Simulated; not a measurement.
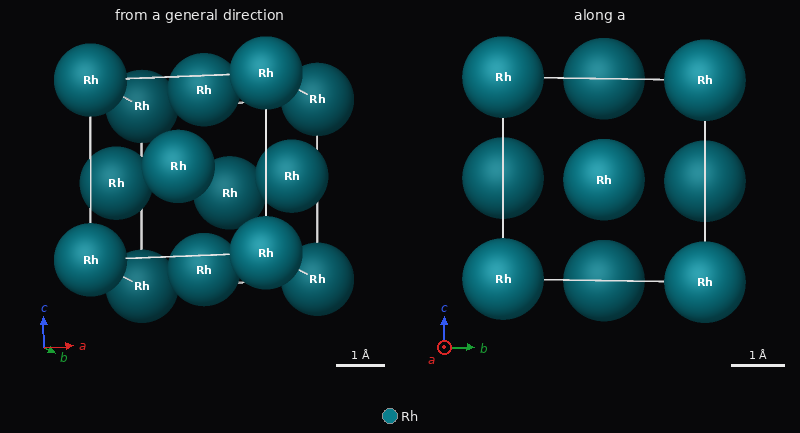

Structure drawing (spheres-only), viewed from a general direction and along the a axis. One drawn cell (a repeat of the simulation cell) is framed, with atoms on its boundary repeated.

Cell dimensions are a = 3.87 Å, b = 3.84 Å, c = 3.84 Å, α = 90.90°, β = 90.00°, γ = 90.00°.

### How many atoms count towards one cell?

4 (rhodium), counting shared atoms by their share.

### Which ideal structure underlies this cell?

Strictly the space group is Immm (No. 71, within 0.01 Å). It is a distorted form of a face-centred cubic structure, space group Fm-3m (No. 225) within 0.25 Å: face-centred cubic (Cu type).

Origin of the cell: a structure listed in the Materials Project. It was relaxed with DFT PBE, scalar-relativistic, plane waves, PAW under a constraint or pressure on the cell, so some stress remains.

Cost: the PBE cell relaxation behind this (2 atoms in its input) took 46 s on 4 threads of Arm Neoverse N1, with a peak memory of 0.66 GiB. The host was shared with other jobs. The program was a development build.
